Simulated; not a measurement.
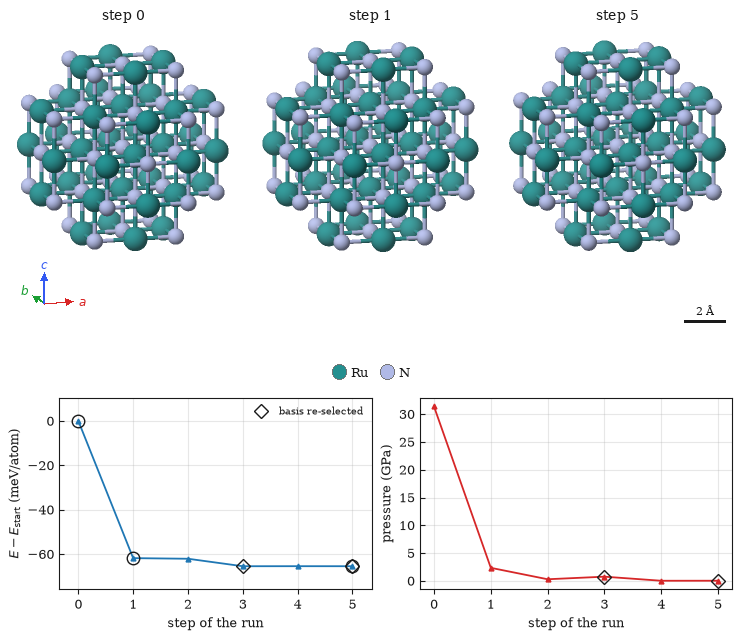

Frames of a relaxation of a crystal of RuN (a generated structure, set up in Fm-3m) (coarse preliminary run), marked on the history of the run. The picture is a ball-and-stick view of the conventional cell (4 times the calculation's cell), seen slightly off an axis. Lengths and directions refer to the drawn axes.

Case: Hf → Ru on all its sites, cell and atoms relaxed.

Computed with an electronic-structure code, DFT PBEsol, scalar-relativistic, plane waves, PAW. Settings: plane-wave cutoff 420 eV; k-point mesh 8 × 8 × 8; occupations gaussian; smearing width 0.1 eV; collinear spin; cell and atoms relaxed; force threshold 0.05 eV/Å; at most 60 steps.

Q: What happens along the run?

A: No atom moves by more than 0.005 Å relative to the cell. The drawn cell changes as follows: a = b = c 4.145 → 4.254 Å (+2.6 %); the volume changes by +8.1 %. Some distances before and after: N–Ru 2.073 → 2.127 Å. The space group stays Fm-3m (No. 225). Over 3 accepted moves (5 points after the start) the energy falls by 65.5 meV per atom. All forces vanish by symmetry, so only the cell relaxes. Pressure: 31.38 GPa at the start and 0.03 GPa at the end. At 2 points the geometry stayed and the basis and grid were re-selected for the new cell (energy shift of 3.4 meV per atom at most each time). Energy changes below include the shifts from bases selected anew. From step 0 to 1: volume +7.2 %, energy −61.8 meV per atom. From step 1 to 5: volume +0.8 %, energy −3.6 meV per atom.

Time and hardware: the PBEsol cell relaxation behind this (2 atoms in its input) took 15 s (wall time) on one thread of AMD EPYC 7R43 (Zen 3), with a peak memory of 0.35 GiB. The command was `dft run input.yaml --threads 1 --pin off --max-ram 2560MiB --backend cpu --events-out ev --progress --plain --runs-dir out`. The host was shared with other jobs. The program was a development build.
